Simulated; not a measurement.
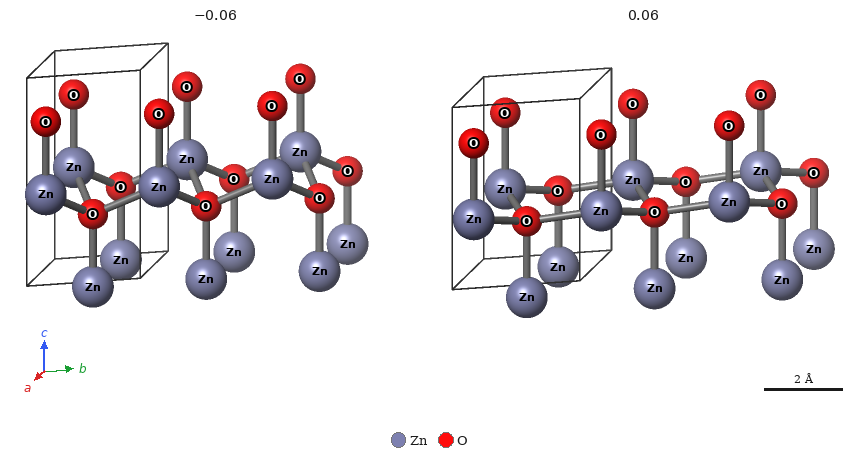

Solid ZnO (set up in P6_3mc), under biaxial strain in the a–b plane (c and atoms relaxed), with energies (extrapolated to zero smearing) counted from the relaxed crystal, which is the row at zero. The picture shows the first and the last member. A ball-and-stick model of the cell of the calculation, repeated 2 × 3 × 1 with one cell outlined, seen slightly off an axis.

Computed with an electronic-structure code: DFT PBEsol, scalar-relativistic, plane waves, PAW. (plane-wave cutoff 420 eV; k-point mesh 9 × 9 × 6; occupations gaussian; smearing width 0.02 eV; no spin polarisation; force threshold 0.008 eV/Å)

```tsv
strain	energy (meV/atom)	a (Å)	c (Å)	band gap (eV)
−0.06	58.98	3.037	5.510	0.59
−0.04	?	?	?	?
−0.02	6.32	3.166	5.316	0.67
0.0	0.00	3.231	5.214	0.70
0.02	6.30	3.295	5.105	0.72
0.04	23.94	3.360	4.984	0.73
0.06	50.42	3.424	4.824	0.75
```

### One row is withheld. What does the calculation give there?

A parabola through three neighbouring rows (−0.06, −0.02, 0.0) gives, with Lagrange weights, (0.3333)(58.98) + (1.0000)(6.32) + (−0.3333)(0.00) = 25.98 meV/atom. The calculation gives 25.83 meV/atom (a = 3.101 Å, c = 5.415 Å). The estimate is 0.15 meV/atom too high. For the gap a parabola through the rows −0.06, −0.02, 0.0 gives 0.63 eV, and the calculation 0.63 eV (semilocal gaps, lower than measured ones as a rule). From the first member to the last: O–Zn 1.925 → 2.013 Å.

The whole series:

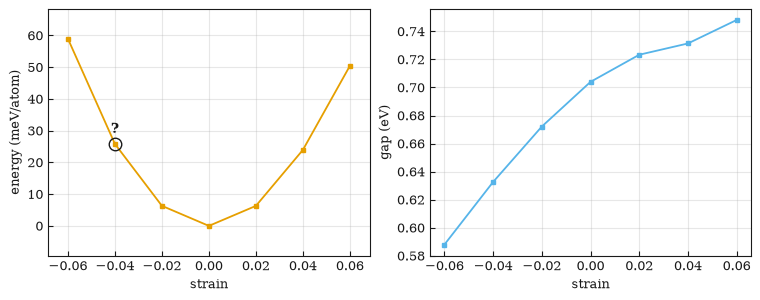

Wall-clock times with 4 atoms in the input, where recorded: PBEsol single point, 5.9 s; PBEsol cell relaxation (6 runs), 53 to 78 s each. They ran on one thread of Arm Neoverse V1. Launch command: `dft run input.yaml --threads 1 --pin off --max-ram 2560MiB --backend cpu --events-out ev --progress --plain --runs-dir out`. This isn't a like-for-like benchmark. The hosts were shared, so the times are rough. The program was a development build.
